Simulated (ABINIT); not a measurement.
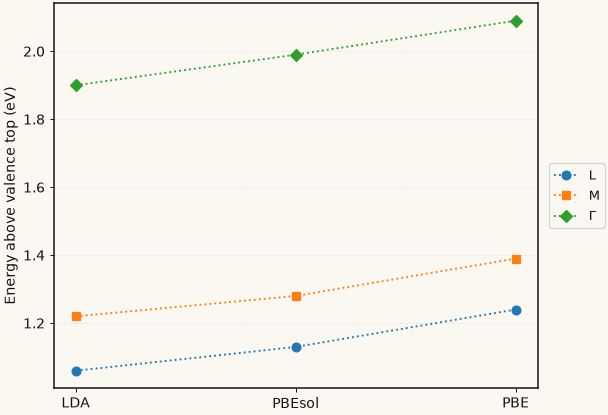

Lowest conduction level at each named k point, counted from the valence-band top at Γ, by several methods on one cell of CdI2-type HfS₂, space group P-3m1, 3 atoms in the cell; a = 3.640 Å, c = 6.056 Å (hexagonal axes). All runs are without spin-orbit coupling and carry no moments.

| method | program | L (eV) | M (eV) | Γ (eV) |
| --- | --- | --- | --- | --- |
| LDA | ABINIT | 1.06 | 1.22 | 1.90 |
| PBEsol | ABINIT | 1.13 | 1.28 | 1.99 |
| PBE | ABINIT | 1.24 | 1.39 | 2.09 |

Estimate the PBE0 values. It was run as: PBE0, SPMS NC PBE v1.0, 6×6×4 k mesh, 490 eV cutoff, fixed occupations (ABINIT).

Exact exchange opens the gap over the semilocal values shown, the highest of which is 1.24 eV (PBE) at L. PBE0 gives 2.80 eV at L, 2.94 eV at M and 3.78 eV at Γ, which is +1.56 eV from PBE at L.

Does PBE0 shift these levels rigidly from PBE?

The shifts are +1.56 eV at L, +1.55 eV at M and +1.69 eV at Γ, and at points that aren't plotted +1.72 eV (K), +1.68 eV (A) and +1.78 eV (H): over the named points that both runs hold, a spread of 0.23 eV on a mean of 1.66 eV, so one shift describes them only roughly.

How do the methods rank at L?

From low to high: LDA 1.06, PBEsol 1.13, PBE 1.24, PBE0 2.80 eV. Too close to rank are LDA against PBEsol (different potentials).

Settings. LDA: JTH PAW LDA v2.0, 6×6×4 k mesh, 544 eV cutoff, Fermi-Dirac smearing of 0.05 eV (ABINIT 10.8.3 (patched build)). PBEsol: JTH PAW PBE v2.0, 6×6×4 k mesh, 544 eV cutoff, Fermi-Dirac smearing of 0.05 eV (ABINIT 10.8.3 (patched build)). PBE: SPMS NC PBE v1.0, 6×6×4 k mesh, 490 eV cutoff, fixed occupations (ABINIT).

These are four of the 13 methods that were run on this cell. Spin-orbit coupling is left out, which matters for Hf. The cell is a database's computed one. LDA, GGA and most meta-GGA functionals understate gaps. PBEsol: the PAW data sets were made with another functional. PBE0: the potentials were made for another functional. PBE0: the k mesh is thin for exact exchange.

Wall time of the runs with 3 atoms in the input: PBE single point, 3.2 s on 8 MPI ranks; LDA single point, 21 s on one thread; PBEsol single point, 35 s on one thread; PBE0 single point, 30 min on 8 MPI ranks. They ran on various Arm Neoverse and Intel Xeon processors. Launch command of the longest: `mpirun --bind-to none -np 8 abinit run.abi > log 2>&1`. The times give a sense of scale, and aren't a controlled comparison. The hosts were shared, so the times are rough.
